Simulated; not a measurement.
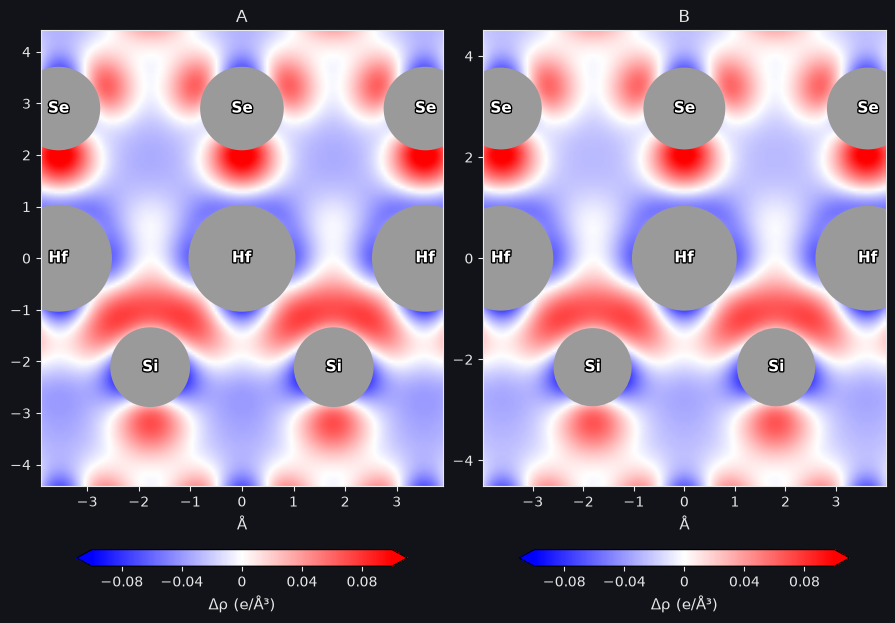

HfSiSe: deformation density on the (010) plane of the conventional cell at two volumes, with the same fractional coordinates and one colour scale. Grey discs cover the cores. Panel A has 94 % of the volume of panel B.

Space group P4/nmm; not relaxed (largest force 0.6 eV/Å).

Computed with an electronic-structure code, DFT r2SCAN, scalar-relativistic, plane waves, PAW.

How do bonds, bonding charge and pressure respond to this change of volume?

From B to A, Hf–Si goes from 2.82 to 2.76 Å, and Δρ at its midpoint from +0.057 to +0.059 e/Å³.
- The pressure is −2.1 GPa in B and 6.6 GPa in A.
- Bader charges in B: Hf +1.78, Si −0.67 and Se −1.10 e; in A: Hf +1.74, Si −0.65 and Se −1.08 e.
- The rearranged charge is 0.24 e an atom in B and 0.24 e in A.
- The scaled cell isn't relaxed: forces reach 0.5 eV/Å.

Timing: of two timed runs behind this (inputs of 6 atoms), the shorter needed 24 s of wall time and the longer 25 s, on 2 threads of Intel Xeon 6975P-C (Granite Rapids). The hosts were shared, and the program was a development build.
